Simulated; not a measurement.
The structure in question:

```
Mo C O H
1.0
     6.26043    0.00000    0.00000
     0.00000    6.26043    0.00000
     0.00000    0.00000   28.28573
Mo C O H
20 2 2 4
Direct
  0.25000 0.75000 0.31236
  0.25000 0.25000 0.31236
  0.75000 0.75000 0.31236
  0.75000 0.25000 0.31236
  0.50000 0.50000 0.36769
  0.50000 0.00000 0.36769
  0.00000 0.50000 0.36769
  0.00000 0.00000 0.36769
  0.75036 0.24881 0.42277
  0.74926 0.75061 0.42271
  0.24960 0.25003 0.42243
  0.25053 0.75026 0.42239
  0.00057 0.99572 0.47954
  0.99722 0.50386 0.47899
  0.49762 0.00205 0.47945
  0.50225 0.49812 0.47908
  0.27397 0.72626 0.52940
  0.22306 0.27185 0.52943
  0.72475 0.77330 0.53345
  0.77396 0.23016 0.53164
  0.73826 0.16769 0.61968
  0.72445 0.94938 0.63579
  0.72418 0.91575 0.68328
  0.71761 0.79013 0.60835
  0.59595 0.20503 0.59536
  0.74075 0.28676 0.64790
  0.89705 0.19112 0.59783
  0.71673 0.76125 0.68764
```

Q: Describe what this structure looks like.

A: Its composition is Mo10H2CO. Content of the cell: 20 Mo, 4 H, 2 C, 2 O (Z = 2).

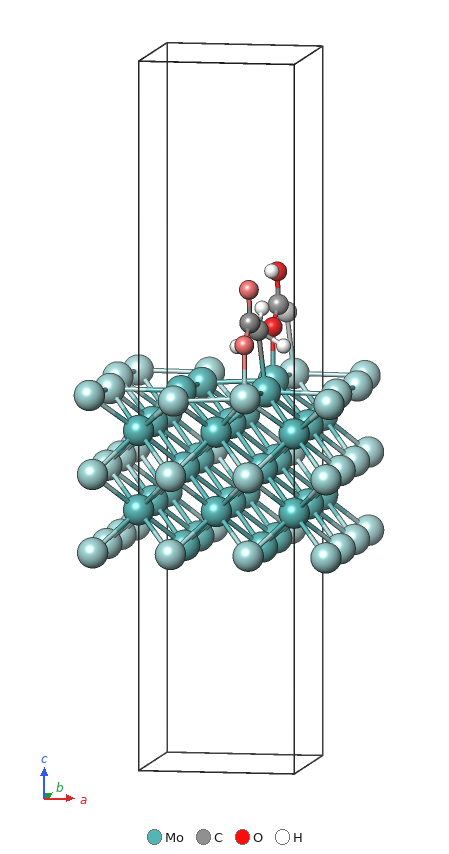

A ball-and-stick rendering, viewed slightly off an axis. The frame is the simulation cell; atoms at its boundary are shown with their periodic copies. Every bond is drawn to its end, so some atoms lie outside the box, in fainter colours. Colours: molybdenum teal, hydrogen white, carbon grey, oxygen red.

Source of the structure: a structure as deposited in the Crystallography Open Database, from which, or from its relaxed cell, a slab was cut and an adsorbate added. The atoms were relaxed in a fixed cell with DFT PBE+D3(BJ), scalar-relativistic, plane waves, PAW, but for eight held in place.

Some atoms were held in place while the others relaxed, and force components of up to 1.1 eV/Å remain on the held ones.

Timing: the PBE+D3(BJ) relaxation behind this (28 atoms in its input) took 16 min of wall time on 4 threads of Intel Xeon Platinum 8259CL (Skylake/Cascade Lake), with a peak memory of 4.1 GiB. Launch command: `dft run input.yaml --threads 4 --pin off --max-ram 10240MiB --backend cpu --events-out ev --progress --plain --runs-dir out`. The host was shared, and the program was a development build.
